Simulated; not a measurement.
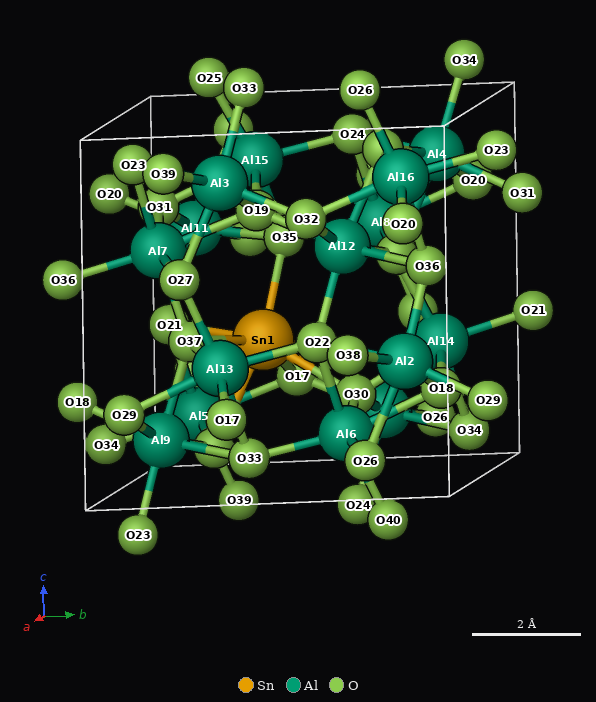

Figure 1. The structure (ball-and-stick view of the cell of the calculation, seen slightly off an axis; bonded neighbours outside the cell are drawn too; atoms are numbered from 1 in the order of the input). Near neighbours in the crystal (not all of them lie inside the picture): Sn has 6 O at 2.05 to 2.24 Å; Al has 6 O at 1.81 to 2.02 Å; O has 3 Al at 1.81 to 1.96 Å and 1 Sn at 2.05 to 2.24 Å; O has 4 Al at 1.82 to 2.02 Å.

# What a change does: single-point calculation on Al15SnO24

System: Al15SnO24 (defect cell, 40 atoms in the cell, total charge +1).
Method of run A: DFT PBE, scalar-relativistic, plane waves, PAW, spin-polarised.

The structure derives from an entry of the Crystallography Open Database. Text and figures count atoms from 1; the logs count them from 0 in places.

**The input, run A**
```yaml
crystal:
  lattice:
    - [-4.7605, -2.748476, 4.331867]
    - [4.7605, -2.748476, 4.331867]
    - [0.0, 5.496952, 4.331867]
  atoms:
    - { symbol: Sn, position: [0.3725962831, 0.3724863335, 0.3728770445], spin: -0.14 }
    - { symbol: Al, position: [0.8529845556, 0.8537664202, 0.3530121542] }
    - { symbol: Al, position: [0.8538798826, 0.3526205152, 0.85326575] }
    - { symbol: Al, position: [0.3527352411, 0.8528737431, 0.8541585641] }
    - { symbol: Al, position: [0.1502271511, 0.1501116624, 0.1505070295] }
    - { symbol: Al, position: [0.6551152423, 0.6527068799, 0.1421453517] }
    - { symbol: Al, position: [0.6528184321, 0.1417525116, 0.6553954212] }
    - { symbol: Al, position: [0.1418651436, 0.6550052431, 0.6530980311] }
    - { symbol: Al, position: [0.6557314454, 0.143158817, 0.1444610949] }
    - { symbol: Al, position: [0.1441799724, 0.6556213049, 0.1435503634] }
    - { symbol: Al, position: [0.1432713091, 0.1440673045, 0.6560141598] }
    - { symbol: Al, position: [0.646602178, 0.6464885373, 0.646880371] }
    - { symbol: Al, position: [0.8570614297, 0.3479294252, 0.3537739668] }
    - { symbol: Al, position: [0.3534919864, 0.8569469282, 0.3483211765] }
    - { symbol: Al, position: [0.3480415199, 0.3533811264, 0.8573394294] }
    - { symbol: Al, position: [0.8502493994, 0.8501365604, 0.850529516] }
    - { symbol: O, position: [0.0898195744, 0.4083527301, 0.2405589793] }
    - { symbol: O, position: [0.6014777571, 0.904117799, 0.2493695999] }
    - { symbol: O, position: [0.5925744533, 0.4013890001, 0.7471212564] }
    - { symbol: O, position: [0.094496737, 0.9011641332, 0.7514965711] }
    - { symbol: O, position: [0.2402747101, 0.0897030068, 0.4087454314] }
    - { symbol: O, position: [0.746840422, 0.592460973, 0.4017802069] }
    - { symbol: O, position: [0.7512126887, 0.0943824224, 0.901556525] }
    - { symbol: O, position: [0.2490905023, 0.6013673892, 0.9045123998] }
    - { symbol: O, position: [0.4084647746, 0.2401619438, 0.0900973531] }
    - { symbol: O, position: [0.9012771146, 0.7511003007, 0.0947754429] }
    - { symbol: O, position: [0.9042300195, 0.2489775389, 0.6017597506] }
    - { symbol: O, position: [0.4014994974, 0.7467308333, 0.5928538752] }
    - { symbol: O, position: [0.9110587597, 0.092549774, 0.2450909437] }
    - { symbol: O, position: [0.4047994705, 0.6304674855, 0.2191165775], spin: -0.11 }
    - { symbol: O, position: [0.4021491316, 0.0960430777, 0.7453814092] }
    - { symbol: O, position: [0.8985238834, 0.5972690603, 0.7531974691] }
    - { symbol: O, position: [0.7451025897, 0.4020372158, 0.0964354702] }
    - { symbol: O, position: [0.2448171189, 0.9109452946, 0.0929461921] }
    - { symbol: O, position: [0.2188308727, 0.404688631, 0.6308624418], spin: -0.11 }
    - { symbol: O, position: [0.7529166544, 0.8984111128, 0.5976613592] }
    - { symbol: O, position: [0.6305837412, 0.2187189273, 0.4050796623], spin: -0.11 }
    - { symbol: O, position: [0.0961551215, 0.7449894812, 0.4024279454] }
    - { symbol: O, position: [0.0926641402, 0.2446999261, 0.9113391902] }
    - { symbol: O, position: [0.5973811777, 0.7528053828, 0.8988039846] }
magnetization:
  spin_polarized: true
total_charge: 1
basis:
  ecutwfc: 420
  fft_grid_basis: typed
kpoints:
  mp_grid: { grid: [3, 3, 3] }
hamiltonian:
  xc: pbe
  pseudopotentials: { kind: paw }
scf:
  occupations: { method: gaussian, width: 0.05 }
output:
  forces: true
  stress: false
  eigenvalues: true
  bader: true
  write_density: true
  volumetric_format: npy
  populations: true
```

Command:
```bash
dft run input.yaml --threads 4 --pin off --max-ram 10240MiB --backend cpu --events-out ev --progress --plain --runs-dir out
```

Hardware: 4 threads of Intel Xeon (Sapphire Rapids), 32 GiB of memory available, shared host.

**Output, shortened to warnings, some set-up lines, iterations and results (run A)**
```
Warning: the atoms were moved onto the symmetric positions of the space group found under crystal.symmetry.tolerance 1.0e-5 (fractional; no operation is sought that the atoms, as they stand in a round, miss by more than twice it, and no atom is moved by as much as it), and the run uses the moved positions. Before a round's move an operation carried an atom to 5.25e-5 Å from where it should land, …
WARN: the starting moments were not kept: the SCF closed with an absolute magnetisation of 6.7e-6 μB, where they sum to 0.47 μB in size (4 sites). That is at most 0.1 of that sum. Measured as dr2_m measures the in/out step, that magnetisation stands 8.7e-12 eV from none, at or under the dr2_threshold of 1.0e-7 eV: it is no larger than a step whose dr2_m would equal this threshold. The system may …
Basis set: ecut = 420 eV, 6681 PW (Γ), exchange–correlation on 96×96×96 points (8 copies of the dense FFT grid, shifted against one another)
Symmetry: 3 space group operations
k-points: 6 of 27 (time reversal used)
Initial density: superposition of atomic densities (chi_scale 0.1, normalization cell, long waves kept (reshape's long-wave potential 0.35 eV rms))
[...]
SCF iter   1: F=—  HF=-27786.350089 eV  |F-HF|=—  |Δ(HF+E_count)|=         —  Δρ=6.92e-2 (↑6.92e-2 ↓6.69e-2)  dr2=5.75e1  dr2_m=3.84e-2  M=0.000 μB ∫|m|=0.067 μB  β_m=0.30  …
SCF iter   2: F=—  HF=-27773.060864 eV  |F-HF|=—  |Δ(HF+E_count)|=    1.33e1  Δρ=3.37e-2 (↑3.37e-2 ↓3.20e-2)  dr2=1.40e1  dr2_m=1.99e-2  M=0.000 μB ∫|m|=0.053 μB  β_m=0.30  …
SCF iter   3: F=—  HF=-27769.482917 eV  |F-HF|=—  |Δ(HF+E_count)|=    3.58e0  Δρ=1.71e-2 (↑1.71e-2 ↓1.69e-2)  dr2=1.81e0  dr2_m=1.05e-2  M=0.000 μB ∫|m|=0.042 μB  β_m=0.30  …
SCF iter   4: F=—  HF=-27769.253891 eV  |F-HF|=—  |Δ(HF+E_count)|=   2.29e-1  Δρ=2.94e-3 (↑2.33e-3 ↓2.94e-3)  dr2=4.12e-2  dr2_m=5.55e-3  M=0.000 μB ∫|m|=0.033 μB  β_m=0.30  …
SCF iter   5: F=—  HF=-27769.262826 eV  |F-HF|=—  |Δ(HF+E_count)|=   8.93e-3  Δρ=2.04e-3 (↑1.52e-3 ↓2.04e-3)  dr2=1.51e-2  dr2_m=2.98e-3  M=0.000 μB ∫|m|=0.026 μB  β_m=0.30  …
[... 5 lines ...]
SCF iter  11: F=—  HF=-27769.272614 eV  |F-HF|=—  |Δ(HF+E_count)|=   1.18e-6  Δρ=6.29e-6 (↑6.29e-6 ↓4.60e-6)  dr2=3.03e-7  dr2_m=1.16e-8  M=0.000 μB ∫|m|=0.000 μB  β_m=0.71  …
SCF iter  12: F=—  HF=-27769.272614 eV  |F-HF|=—  |Δ(HF+E_count)|=   4.80e-8  Δρ=1.96e-6 (↑1.96e-6 ↓1.23e-6)  dr2=2.33e-8  dr2_m=1.84e-9  M=0.000 μB ∫|m|=0.000 μB  β_m=0.71  …
SCF iter  13: F=—  HF=-27769.272614 eV  |F-HF|=—  |Δ(HF+E_count)|=   2.36e-9  Δρ=6.99e-7 (↑5.76e-7 ↓6.99e-7)  dr2=3.17e-9  dr2_m=6.22e-10  M=0.000 μB ∫|m|=0.000 μB  β_m=0.84  …
SCF iter  14: F=-27769.272614 eV  HF=-27769.272614 eV  |F-HF|=9.82e-11  |Δ(HF+E_count)|=   2.35e-9  Δρ=2.50e-7 (↑2.04e-7 ↓2.50e-7)  dr2=5.37e-10  dr2_m=2.62e-11  M=0.000 μB …
SCF 1 converged in 14 iterations: F = -27769.272614 eV  dr2 = 5.37e-10
WARN: the starting moments were not kept: the SCF closed with an absolute magnetisation of 6.7e-6 μB, where they sum to 0.47 μB in size (4 sites). That is at most 0.1 of that sum. Measured as dr2_m measures the in/out step, that magnetisation stands 8.7e-12 eV from none, at or under the …
SCF converged after 14 iterations
Magnetization: 0.0000 μB (101.0000 up, 101.0000 down)
Absolute magnetization: 0.0000 μB (∫|ρ↑−ρ↓|, with the PAW one-centre terms)
Spin contamination: 0.0000 ħ² per cell (⟨S²⟩ above its minimum at these occupations)
[...]
```

Run B used a changed input.

**The two runs side by side**

```tsv
quantity	run A	run B
outcome	converged	converged
free energy per atom (eV)	−694.2318	−693.9249
gap on the mesh (eV)	3.27	0.17
net moment of the cell (μB)	0.00	−1.00
absolute moment of the cell (μB)	0.00	1.06
largest force (eV/Å)	2.926	0.015
SCF iterations	14	11
irreducible k-points	6	6
plane waves at Γ	6681	6681
wall time (shared host)	2 min	2.1 min
```

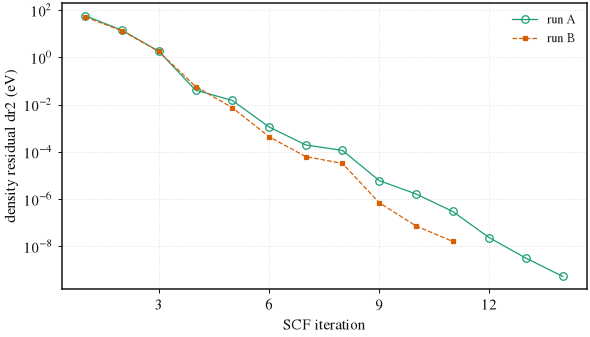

Figure 2. Convergence of the two runs: density residual dr2 against the SCF iteration. Run A takes 14 iterations in all, and run B takes 11.

Which change of the input explains these differences?

The change (lines with − go, lines with + come):
```diff
-total_charge: 1
```

The total energies belong to different systems, so their difference says nothing on which is more stable or more accurate. The gap on the mesh goes from 3.27 to 0.17 eV. The net moment of the cell goes from 0.00 to −1.00 μB. The largest force goes from 2.926 to 0.015 eV/Å. A charged cell is computed with a uniform neutralising background, so its energy and pressure depend on the cell and aren't those of a real crystal. The SCF takes 11 iterations against 14.

**Output, shortened to warnings, some set-up lines, iterations and results (run B)**
```
Warning: the atoms were moved onto the symmetric positions of the space group found under crystal.symmetry.tolerance 1.0e-5 (fractional; no operation is sought that the atoms, as they stand in a round, miss by more than twice it, and no atom is moved by as much as it), and the run uses the moved positions. Before a round's move an operation carried an atom to 5.25e-5 Å from where it should land, …
Basis set: ecut = 420 eV, 6681 PW (Γ), exchange–correlation on 96×96×96 points (8 copies of the dense FFT grid, shifted against one another)
Symmetry: 3 space group operations
k-points: 6 of 27 (time reversal used)
Initial density: superposition of atomic densities (chi_scale 0.1, normalization cell, long waves kept (reshape's long-wave potential 0.35 eV rms))
[...]
SCF iter   1: F=—  HF=-27772.087767 eV  |F-HF|=—  |Δ(HF+E_count)|=         —  Δρ=6.34e-2 (↑6.34e-2 ↓6.27e-2)  dr2=5.13e1  dr2_m=5.20e-2  M=-0.596 μB ∫|m|=0.639 μB  β_m=0.30  …
SCF iter   2: F=—  HF=-27760.506214 eV  |F-HF|=—  |Δ(HF+E_count)|=    1.16e1  Δρ=3.13e-2 (↑3.13e-2 ↓3.10e-2)  dr2=1.33e1  dr2_m=5.46e-2  M=-0.814 μB ∫|m|=0.868 μB  β_m=1.00  …
SCF iter   3: F=—  HF=-27757.210375 eV  |F-HF|=—  |Δ(HF+E_count)|=    3.30e0  Δρ=1.64e-2 (↑1.64e-2 ↓1.61e-2)  dr2=1.78e0  dr2_m=6.86e-3  M=-0.955 μB ∫|m|=1.040 μB  β_m=0.30  …
SCF iter   4: F=—  HF=-27756.938819 eV  |F-HF|=—  |Δ(HF+E_count)|=   2.72e-1  Δρ=4.55e-3 (↑4.55e-3 ↓3.56e-3)  dr2=5.85e-2  dr2_m=2.87e-2  M=-1.000 μB ∫|m|=1.140 μB  β_m=0.55  …
SCF iter   5: F=—  HF=-27756.977531 eV  |F-HF|=—  |Δ(HF+E_count)|=   3.87e-2  Δρ=2.17e-3 (↑2.17e-3 ↓1.74e-3)  dr2=7.47e-3  dr2_m=9.00e-3  M=-1.000 μB ∫|m|=1.129 μB  β_m=0.75  …
SCF iter   6: F=—  HF=-27756.995931 eV  |F-HF|=—  |Δ(HF+E_count)|=   1.84e-2  Δρ=3.69e-4 (↑3.69e-4 ↓2.45e-4)  dr2=4.40e-4  dr2_m=1.53e-4  M=-0.999 μB ∫|m|=1.115 μB  β_m=0.80  …
SCF iter   7: F=—  HF=-27756.996576 eV  |F-HF|=—  |Δ(HF+E_count)|=   6.45e-4  Δρ=8.00e-5 (↑8.00e-5 ↓7.15e-5)  dr2=6.36e-5  dr2_m=2.51e-6  M=-0.998 μB ∫|m|=1.112 μB  β_m=0.89  …
SCF iter   8: F=—  HF=-27756.997183 eV  |F-HF|=—  |Δ(HF+E_count)|=   6.07e-4  Δρ=5.87e-5 (↑5.75e-5 ↓5.87e-5)  dr2=3.26e-5  dr2_m=9.95e-8  M=-0.998 μB ∫|m|=1.112 μB  β_m=0.76  …
SCF iter   9: F=—  HF=-27756.997179 eV  |F-HF|=—  |Δ(HF+E_count)|=   4.90e-6  Δρ=8.73e-6 (↑8.73e-6 ↓8.26e-6)  dr2=7.11e-7  dr2_m=4.64e-8  M=-0.998 μB ∫|m|=1.112 μB  β_m=0.88  …
SCF iter  10: F=—  HF=-27756.997179 eV  |F-HF|=—  |Δ(HF+E_count)|=   5.30e-7  Δρ=2.86e-6 (↑2.86e-6 ↓2.64e-6)  dr2=7.41e-8  dr2_m=6.46e-10  M=-0.998 μB ∫|m|=1.112 μB  β_m=0.81 …
SCF iter  11: F=-27756.997179 eV  HF=-27756.997179 eV  |F-HF|=1.03e-8  |Δ(HF+E_count)|=  6.55e-10  Δρ=1.32e-6 (↑1.31e-6 ↓1.32e-6)  dr2=1.63e-8  dr2_m=3.42e-10  M=-0.998 μB …
SCF 1 converged in 11 iterations: F = -27756.997179 eV  dr2 = 1.63e-8
SCF converged after 11 iterations
Magnetization: -0.9984 μB (101.0008 up, 101.9992 down)
Absolute magnetization: 1.0601 μB (∫|ρ↑−ρ↓|, with the PAW one-centre terms)
Spin contamination: 0.0011 ħ² per cell (⟨S²⟩ above its minimum at these occupations)
Per-site moments (μB) at R_I (Å): [(-0.13742752110722567, 0.8457086702092947), (-0.00028196288795637403, 0.7592625399171805), (-0.00028196288795637913, 0.7592625399171808), (-0.0002819628879564232, 0.7592625399171807), (-0.0004352443937858795, 0.7490862948367487), (3.003763833941429e-5, …
Free energy (F): -27756.997179 eV
Harris-Foulkes:  -27756.997179 eV  (|F-HF|=1.03e-8)
Internal energy: -27756.997020 eV  (E = F + TS)
E sigma→0 (E₀):  -27756.997100 eV
Entropy (-TS):   -0.000159 eV (-0.004 meV/atom)
Fermi energy:    12.783097 eV
--- Per-component energies (eV) ---
  E_band       = 282.003930
  E_kinetic    = 4922.060331
  E_local      = -8749.033758  (includes V_loc(G=0)·N_el)
  E_nonlocal   = 1262.616108
  E_hartree    = 3502.151374
  E_xc         = -2802.997050
  E_vxc        = -2863.271774  (∫ρ·V_xc dr)
  E_paw        = -14963.700075  (= ΣΔE_a)
  E_vpaw       = -1294.734815  (= ΣTr[D̂ρ^β])
[...]
```

For run A: Warnings: some starting moments were not kept; the structure was made exactly symmetric. For run B: Warnings: the structure was made exactly symmetric.
